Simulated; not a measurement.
**Energy of SnO2 along a shift of atoms along one path**

System: SnO2 (P2₁, 6 atoms in the cell).
Method: DFT PBE+D3(BJ), scalar-relativistic, plane waves, PAW, no spin polarisation.

The 5 runs differ only in the geometry, by a shift of atoms along one path in a fixed cell. The shift s is measured from run 3: O3 moves along the Cartesian direction (1.00, 0.00, 0.00), and Sn1, Sn2, O4, O5 and O6 with it in fixed proportion. The structure derives from a Materials Project entry.

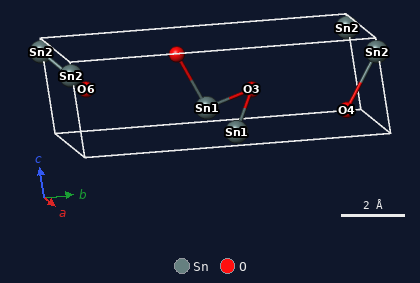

Figure 1. The structure of run 3 (ball-and-stick view of the cell of the calculation, set on other vectors, seen slightly off an axis; atoms are numbered from 1 in the order of the input).

### Input of run 3
```yaml
crystal:
  lattice:
    - [3.2111798104, 0.0, 0.0]
    - [-1.6055899052, 2.7809632919, 0.0]
    - [0.0, 0.0, 10.3330629359]
  atoms:
    - { symbol: Sn, position: [-0.1537600011, -0.112560133, 0.5] }
    - { symbol: Sn, position: [0.1537600011, 0.112560133, 0.0] }
    - { symbol: O, position: [0.5109544161, 0.2193440545, 0.4017901351] }
    - { symbol: O, position: [0.8223789173, 0.4473226121, 0.0982098649] }
    - { symbol: O, position: [0.1776210827, 0.5526773879, 0.5982098649] }
    - { symbol: O, position: [0.4890455839, 0.7806559455, 0.9017901351] }
basis:
  ecutwfc: 520.0
kpoints:
  mp_grid: { grid: [12, 12, 4] }
hamiltonian:
  xc: pbe
  dispersion: d3bj
scf:
  occupations: { method: gaussian, width: 0.05 }
output:
  forces: true
  stress: true
  eigenvalues: true
```

Command:
```bash
dft run input.yaml --threads 2 --pin off --max-ram 4096MiB --backend cpu --events-out ev --progress --plain --runs-dir out
```

Run 4 differs from it as follows:
```diff
-    - { symbol: Sn, position: [-0.1537600011, -0.112560133, 0.5] }
-    - { symbol: Sn, position: [0.1537600011, 0.112560133, 0.0] }
-    - { symbol: O, position: [0.5109544161, 0.2193440545, 0.4017901351] }
-    - { symbol: O, position: [0.8223789173, 0.4473226121, 0.0982098649] }
-    - { symbol: O, position: [0.1776210827, 0.5526773879, 0.5982098649] }
-    - { symbol: O, position: [0.4890455839, 0.7806559455, 0.9017901351] }
+    - { symbol: Sn, position: [-0.1050200338, -0.112560133, 0.5] }
+    - { symbol: Sn, position: [0.1050200338, 0.112560133, 0.0] }
+    - { symbol: O, position: [0.5603132217, 0.2193440545, 0.4017901351] }
+    - { symbol: O, position: [0.7730201117, 0.4473226121, 0.0982098649] }
+    - { symbol: O, position: [0.2269798883, 0.5526773879, 0.5982098649] }
+    - { symbol: O, position: [0.4396867783, 0.7806559455, 0.9017901351] }
```

### Results, with one run withheld

```tsv
run	shift s of O3 (Å)	free energy per atom, from the lowest run given (meV)	pressure (GPa)	gap on the mesh (eV)	force along the path (eV/Å)
1	−0.3170	0.00	−0.26	2.23	−0.054
2	−0.1585	1.92	−0.21	2.19	−0.087
3	0.0000	4.29	−0.15	2.16	−0.087
4	0.1585	?	?	?	?
5	0.3170	6.95	−0.09	2.13	0.000
```

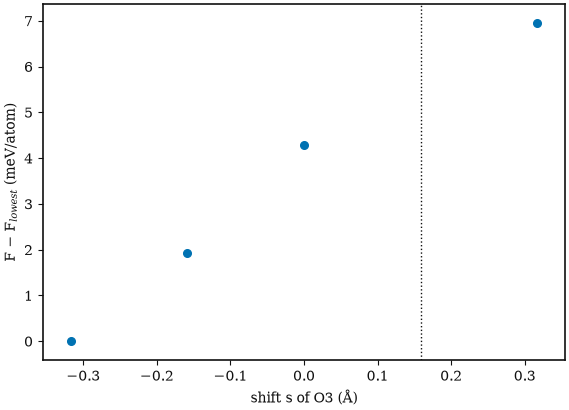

Figure 2. Free energy per atom of the runs given; the dotted line marks run 4.

What should run 4 give?

A quadratic polynomial in the coordinate, fitted to the 4 runs given, misses them by at most 0.25 meV per atom. With x = s + 0.0396, it reads F = 3.6507 + 11.678 x − 6.5588 x² (meV per atom). At run 4 it gives 5.71 meV per atom, and the run itself gives 6.21. The slope of the fit gives a force −dF/ds of −0.054 eV/Å along the path (summed over the atoms that move), and the printed forces give −0.054 eV/Å. The fit has no minimum inside this range. The gap on the mesh goes, without turning, from 2.23 eV in run 1 to 2.13 eV in run 5; run 4 has 2.14 eV. These are gaps of this functional on this mesh, which can miss the band edges; they aren't the measured gap.

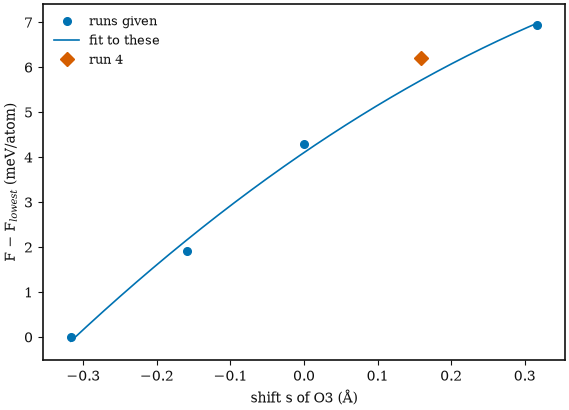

Figure 3. The fit and the withheld run.

### Output, shortened to warnings, some set-up lines, iterations and results (run 4)
```
Basis set: ecut = 520 eV, 2433 PW (Γ), exchange–correlation on 48×48×160 points (8 copies of the dense FFT grid, shifted against one another)
Symmetry: 2 space group operations
k-points: 222 of 576 (time reversal used)
Initial density: superposition of atomic densities (neutral atoms: chi_scale 0, normalization atom), corrected by the library's trained network
[...]
SCF iter   1: F=—  HF=-14318.031670 eV  |F-HF|=—  |Δ(HF+E_count)|=         —  Δρ=1.96e-3  dr2=1.48e-3  ethr=1.77e-3  ⟨swp⟩=6.6  Hψ=31923  notcnv=0
SCF iter   2: F=—  HF=-14318.033478 eV  |F-HF|=—  |Δ(HF+E_count)|=   1.81e-3  Δρ=9.92e-4  dr2=3.73e-4  ethr=2.84e-6  ⟨swp⟩=2.3  Hψ=14830  notcnv=0  defer=8
SCF iter   3: F=—  HF=-14318.033890 eV  |F-HF|=—  |Δ(HF+E_count)|=   4.13e-4  Δρ=2.05e-4  dr2=4.55e-5  ethr=7.18e-7  ⟨swp⟩=2.4  Hψ=10530  notcnv=0  defer=2
SCF iter   4: F=—  HF=-14318.033881 eV  |F-HF|=—  |Δ(HF+E_count)|=   9.49e-6  Δρ=8.60e-5  dr2=6.16e-6  ethr=8.75e-8  ⟨swp⟩=2.8  Hψ=12333  notcnv=0  defer=2
SCF iter   5: F=—  HF=-14318.033883 eV  |F-HF|=—  |Δ(HF+E_count)|=   2.36e-6  Δρ=4.86e-5  dr2=1.90e-6  ethr=1.18e-8  ⟨swp⟩=3.0  Hψ=12448  notcnv=0  defer=2
SCF iter   6: F=—  HF=-14318.033884 eV  |F-HF|=—  |Δ(HF+E_count)|=   4.48e-7  Δρ=2.61e-5  dr2=4.95e-7  ethr=3.66e-9  ⟨swp⟩=2.0  Hψ=9415  notcnv=0  defer=2
SCF iter   7: F=-14318.033884 eV  HF=-14318.033884 eV  |F-HF|=1.22e-8  |Δ(HF+E_count)|=  9.77e-10  Δρ=7.61e-6  dr2=4.50e-8  ethr=1.92e-10  ⟨swp⟩=8.1  Hψ=34109  notcnv=0
SCF 1 converged in 7 iterations: F = -14318.033884 eV  dr2 = 4.50e-8
SCF converged after 7 iterations
Free energy (F): -14318.033884 eV
Harris-Foulkes:  -14318.033884 eV  (|F-HF|=1.22e-8)
Internal energy: -14318.033884 eV  (E = F + TS)
E sigma→0 (E₀):  -14318.033884 eV
Fermi energy:    6.361053 eV
--- Per-component energies (eV) ---
  E_band       = -309.517396
  E_kinetic    = 1076.129258
  E_local      = -4551.214507  (includes V_loc(G=0)·N_el)
  E_nonlocal   = 133.439488
  E_hartree    = 2239.840862
  E_xc         = -1054.256159
  E_vxc        = -562.656790  (∫ρ·V_xc dr)
  E_paw        = -8925.237880  (= ΣΔE_a)
  E_vpaw       = -884.904839  (= ΣTr[D̂ρ^β])
  E_aug_tail   = 0.003062  (compensation charges beyond the density's cutoff)
  E_ewald      = -3235.749912
  E_disp       = -0.988095  (pairwise vdW)
  E_smearing   = -0.000000  (= −TS)
  E_closure    = -0.000000  (closes the sum)
  Σ components = -14318.033884   (vs F -14318.033884, Δ=0.00e0)
--- Forces (eV/Å), atoms counted from 1 ---
  atom   1  Sn    -0.02968942    -0.05939378    -0.00042028
  atom   2  Sn     0.02968942     0.05939378    -0.00042028
  atom   3  O     -0.00151721     0.00429063    -0.01899072
  atom   4  O     -0.00394226    -0.00036621     0.01941360
  atom   5  O      0.00394226     0.00036621     0.01941360
  atom   6  O      0.00151721    -0.00429063    -0.01899072
  max |Σ_I F_I| component: 5.21e-6 eV/Å
--- Stress (GPa, compression-positive) ---
        0.067765       0.062866      -0.000000
        0.062866       0.158678       0.000000
       -0.000000       0.000000      -0.542255
  P = ⅓ Tr σ = -0.1053 GPa (-1.053 kbar)
```

Timing: 5 timed runs behind this (PBE+D3(BJ) single point; inputs of 6 atoms) needed 23 to 41 s of wall time each (median 38 s), on 2 threads of Arm Neoverse V1. The hosts were shared, so the times are rough. The program was a development build.
